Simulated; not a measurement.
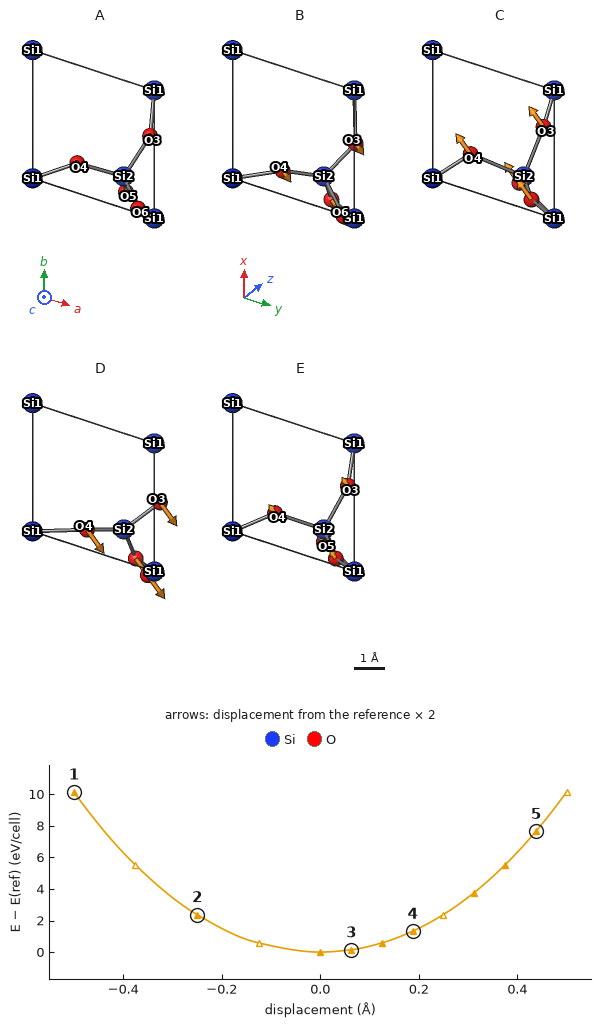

A crystal of SiO₂ (I-42d): the whole O sublattice is shifted rigidly, along Cartesian [1 -1 0], all else fixed. The frames are shuffled; the numbered points of the plot belong to them. Hollow markers are points alike by symmetry, not computed again. The picture is a ball-and-stick view of the cell of the calculation, seen along the c axis. Orange arrows: displacements from the reference.

Level of theory: DFT LDA, scalar-relativistic, plane waves, PAW. Settings: plane-wave cutoff 420 eV; k-point mesh 8 × 8 × 8; occupations gaussian; smearing width 0.05 eV; no spin polarisation. Energies (free energies at the smearing named) are counted from the relaxed crystal.

> Which frame belongs to which numbered point?

Point 1 is frame D (the displacement −0.50 Å, 10.14 eV/cell); 2 is frame B (the displacement −0.25 Å, 2.38 eV/cell); 3 is frame A (the displacement 0.0625 Å, 0.14 eV/cell); 4 is frame E (the displacement 0.1875 Å, 1.32 eV/cell); 5 is frame C (the displacement 0.4375 Å, 7.64 eV/cell). The lowest computed point lies at the displacement 0.00 Å (0.00 eV/cell). The curvature at zero is about 74 eV/Å² per cell. The well is symmetric. At the highest point the shortest interatomic distance is 1.27 Å, against 1.61 Å in the reference. The distortion takes the space group from I-42d to Cc.

Timing: 9 of the runs behind this (LDA single point; inputs of 6 atoms) took 8.9 to 15 s of wall time each (median 12 s), on 1 to 2 threads of Intel Xeon 6975P-C (Granite Rapids) or Intel Xeon at 2.5 GHz (Skylake/Cascade Lake). The hosts were shared, so the times are rough. The program was a development build.
